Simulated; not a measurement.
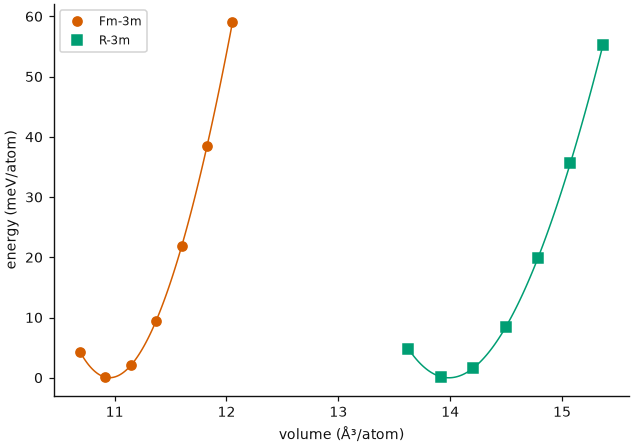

Figure. Energy against volume, with one curve for each structure, for SnO₂. Each energy curve has its own zero, so the curves don't rank the structures.

Settings that differ: Fm-3m: k mesh 9×9×9; R-3m: k mesh 10×10×10.

The fitted equilibrium volumes, smallest first, are Fm-3m 10.955, R-3m 13.988 Å³/atom. The fitted bulk moduli, smallest first, are R-3m 156.4, Fm-3m 205.8 GPa.

How it was computed, with an electronic-structure code: plane-wave DFT, no spin polarisation; energies at scaled volumes of the given cell, shape and fractions fixed, counted from the fit's minimum, third-order Birch-Murnaghan fit. Level: PBEsol.

- occupations: Fermi–Dirac
- smearing width: 0.05 eV
- potentials: built-in PAW
- wave cutoff: 420 eV
- density cutoff: 1680 eV

Cost: of two timed runs behind this (PBEsol equation of state; inputs of 3 atoms), the shorter took 10 s of wall time and the longer 33 s, on one thread of Intel Xeon at 2.3 GHz. The hosts were shared with other jobs. The program was a development build.
